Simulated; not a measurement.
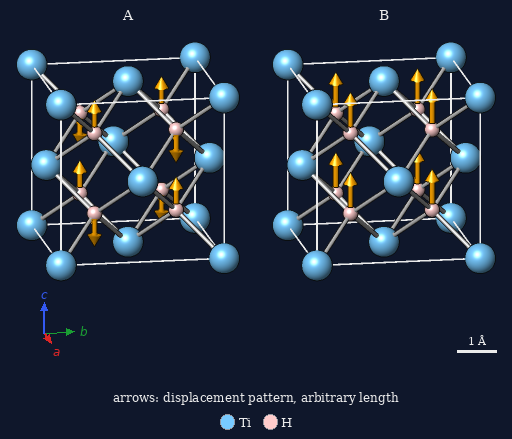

Modes of crystalline TiH2 relaxed at 3 GPa, space group Fm-3m (No. 225), at the zone centre (one member of each degenerate set). The orange arrows are the displacements of the atoms (eigenvector over the root of the mass), of arbitrary overall length and sign. A ball-and-stick model of the conventional cell (4 times the calculation's cell), seen slightly off an axis. Lengths and directions refer to the drawn axes.

These are results of DFT PBEsol, scalar-relativistic, plane waves, PAW, not measurements.

The frequencies depend somewhat on the k-mesh and the smearing.

Give the symmetry species and the selection rules of each.

A is T₂g, Raman-active by symmetry (1341 cm⁻¹). B is T₁u, infrared-active by symmetry (1187 cm⁻¹). The crystal has a centre of inversion, so no mode is both. In a metal the free carriers screen the infrared response.

The PBEsol phonon run behind this took 97 s of wall time on one thread of Arm Neoverse V2, with a peak memory of 1.1 GiB. The host was shared with other jobs. The program was a development build.
